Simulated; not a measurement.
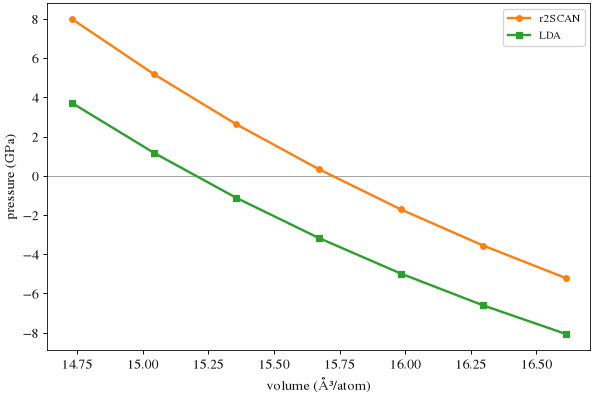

Plotted: pressure against volume, with one curve for each functional, for Al₂Cu (space group I4/mmm).

Computed with an electronic-structure code: plane-wave DFT, no spin polarisation; energies at scaled volumes of the given cell, shape and fractions fixed, counted from the fit's minimum, third-order Birch-Murnaghan fit. All runs: no spin polarisation.

k mesh 9×9×9; occupations Fermi–Dirac; smearing width 0.05 eV; potentials built-in PAW.

Settings that differ: r2SCAN: density cutoff 2000 eV, wave cutoff 500 eV; LDA: density cutoff 1680 eV, wave cutoff 420 eV.

Order the curves by fitted equilibrium volume, smallest first.

LDA 15.198, r2SCAN 15.720 Å³/atom.

Order the curves by fitted bulk modulus, smallest first.

r2SCAN 106.7, LDA 110.8 GPa.

For r2SCAN: what does the pressure do across the range?

It falls from 7.99 GPa at volume 14.73 Å³/atom to −5.21 GPa at 16.61 Å³/atom, and changes sign near 15.72 Å³/atom.

For LDA: what does the pressure do across the range?

It falls from 3.71 GPa at volume 14.73 Å³/atom to −8.06 GPa at 16.61 Å³/atom, and changes sign near 15.20 Å³/atom.

Caveats: shape and atomic fractions are frozen while scaling, which makes layered, chain and framework solids too stiff.

Wall-clock times with 3 atoms in the input: LDA single point (7 runs), 1.9 to 3.4 s each; r2SCAN single point (7 runs), 5 to 7.3 s each; LDA equation of state, 18 s; r2SCAN equation of state, 42 s. They ran on 2 threads of Arm Neoverse V1. This isn't a like-for-like benchmark. The hosts were shared, so the times are rough. The program was a development build.
